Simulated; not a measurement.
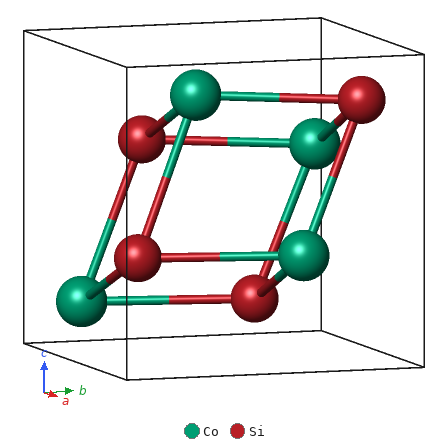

System: CoSi, space group P2_13 (No. 198). The picture shows the cell.

Structure:
```
CELL_PARAMETERS angstrom
4.43085 0.00000 0.00000
0.00000 4.43085 0.00000
0.00000 0.00000 4.43085
ATOMIC_POSITIONS crystal
Co 0.14502 0.14502 0.14502
Co 0.35498 0.85498 0.64502
Co 0.64502 0.35498 0.85498
Co 0.85498 0.64502 0.35498
Si 0.84316 0.84316 0.84316
Si 0.65684 0.15684 0.34316
Si 0.34316 0.65684 0.15684
Si 0.15684 0.34316 0.65684
```

Displacement pattern for amplitude 1 (x, y, z for each atom, in the order of the cell):
```csv
atom,x,y,z
Co1,0.58,0.58,0.58
Co2,0.20,-0.16,-0.54
Co3,-0.54,0.20,-0.16
Co4,-0.16,-0.54,0.20
Si5,0.18,0.18,0.18
Si6,0.10,-0.18,-0.26
Si7,-0.26,0.10,-0.18
Si8,-0.18,-0.26,0.10
```

How it was computed, with an electronic-structure code: a normal mode of the cell frozen into a crystal at growing amplitude, by plane-wave density functional theory with PAW datasets, free energies less that of the undisturbed cell; scalar-relativistic. Level: PBE, no spin polarisation.

- wave cutoff: 420 eV
- k mesh: 10×10×10
- occupations: Gaussian
- smearing width: 0.15 eV
- k shift: (0, 0, 0) (mesh steps)
- start: relaxed

What does the calculation give for the energy change and force along the mode against mode amplitude? The mode amplitude takes the values −0.200, −0.150, −0.100, −0.050, 0.000, 0.050, 0.100, 0.150, 0.175, 0.200 Å.

The energy rises on both sides of the starting structure, which is therefore the lowest of these points. The energy change is 632.2 meV/cell at mode amplitude −0.200 Å and 560.2 meV/cell at 0.200 Å; the lowest computed point is at mode amplitude 0.000 Å (0.0 meV/cell), and no other minimum shows. The force along the mode falls from 6.5 eV/Å at mode amplitude −0.200 Å to −5.4 eV/Å at 0.200 Å, and changes sign near 0.000 Å. The harmonic force constant k (E = k x²/2 near the start) is 29.9 eV/Å².

```
mode amplitude, largest move (Å)  energy change (meV/cell)  force along the mode (eV/Å)
                          -0.200                     632.2                          6.5
                          -0.150                     351.3                          4.8
                          -0.100                     154.0                          3.1
                          -0.050                      37.9                          1.5
                           0.000                       0.0                          0.0
                           0.050                      36.7                         -1.5
                           0.100                     144.6                         -2.8
                           0.150                     320.2                         -4.2
                           0.175                     432.3                         -4.8
                           0.200                     560.2                         -5.4
```

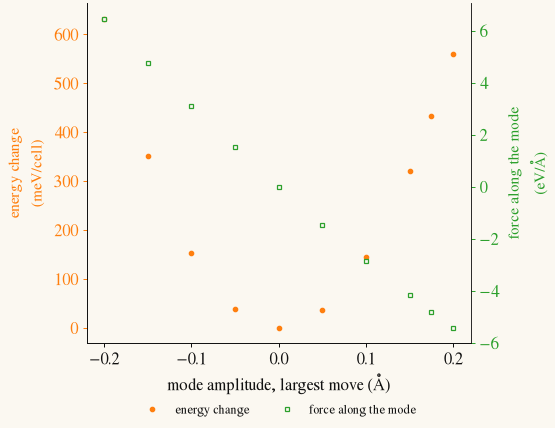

Limits of the calculation: no spin polarisation, a magnetic state may lie lower.

Run times: 10 of the runs behind this (PBE single point; inputs of 8 atoms) took 16 to 38 s of wall time each (median 33 s), on 2 threads of Intel Xeon Platinum 8259CL (Skylake/Cascade Lake) or Intel Xeon at 2.7 GHz. Launch command: `dft run input.yaml --threads 2 --pin off --max-ram 5120MiB --backend cpu --events-out ev --progress --plain --runs-dir out`. The hosts were shared, and the program was a development build.
